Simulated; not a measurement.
Consider CuAu.

The calculation's input:

```
crystal:
  lattice:
    - [1.4430568479, 0.8331492596, 4.2561707609]
    - [-1.4430568479, 0.8331492596, 4.2561707609]
    - [0.0, -1.6662985192, 4.2561707609]
  atoms:
    - { symbol: Au, position: [0.0, 0.0, 0.0] }
    - { symbol: Cu, position: [0.5, 0.5, 0.5] }
hamiltonian:
  xc: lda
  pseudopotentials: { kind: paw }
kpoints:
  mp_grid: { grid: [6, 6, 6] }
scf:
  occupations: { method: fermi_dirac, width: 0.05 }
  n_extra_bands: 6
output:
  forces: true
  stress: true
  eigenvalues: true
  dos: { projected: true, de: 0.05, nscf_kmesh: { grid: [9, 9, 9] } }
  write_density: true
  write_potential: true
  elf: true
  volumetric_format: npy
```

Launched as:

```sh
dft run input.yaml --threads 2 --pin off --max-ram 5632MiB --backend cpu --events-out ev --progress --plain --runs-dir out
```

Below, planes, directions and counts refer to the conventional cell (a = 2.89 Å, b = 2.89 Å, c = 12.77 Å, α = 90.00°, β = 90.00°, γ = 120.00°).

Space group R-3m; a cell that goes back to a database of computed crystals (as listed there, or changed since), not necessarily the ambient phase; computed pressure about −12 GPa in this cell.

These are results of Kohn-Sham DFT of a periodic cell, LDA, built-in PAW, not measurements.

Question: What will maps of the valence pseudo-density and electron localisation function show?

Answer: Au–Au (2.89 Å): ρ is about 0.28 e/Å³ halfway; the ELF is about 0.20 at the midpoint (no localised pair shows between them).
Cu–Cu (2.89 Å): the density is about 0.13 e/Å³ at the midpoint; the ELF is about 0.20 at the midpoint (no shared electron pair shows on this line).

Question: Does the calculation make it a metal, or give it a gap?

Answer: It is metallic or semimetallic at this level of theory: no gap opens.

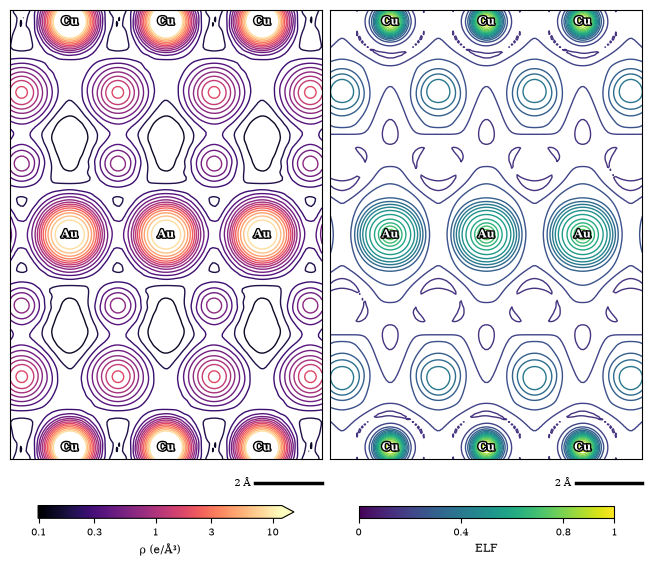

Computed valence pseudo-density and electron localisation function on the (100) plane of the conventional cell, in this order. Atoms just off the plane (Au, 0.8 Å away and Cu, 0.8 Å away) can leave unmarked features too.

In a PAW calculation such maps are meaningful between the atoms, not at the nuclei.

Time and hardware: the run behind this (2 atoms in its input) took 2.2 s of wall time on 2 threads of Arm Neoverse V2, with a peak memory of 0.31 GiB. The host was shared with other jobs. The program was a development build.
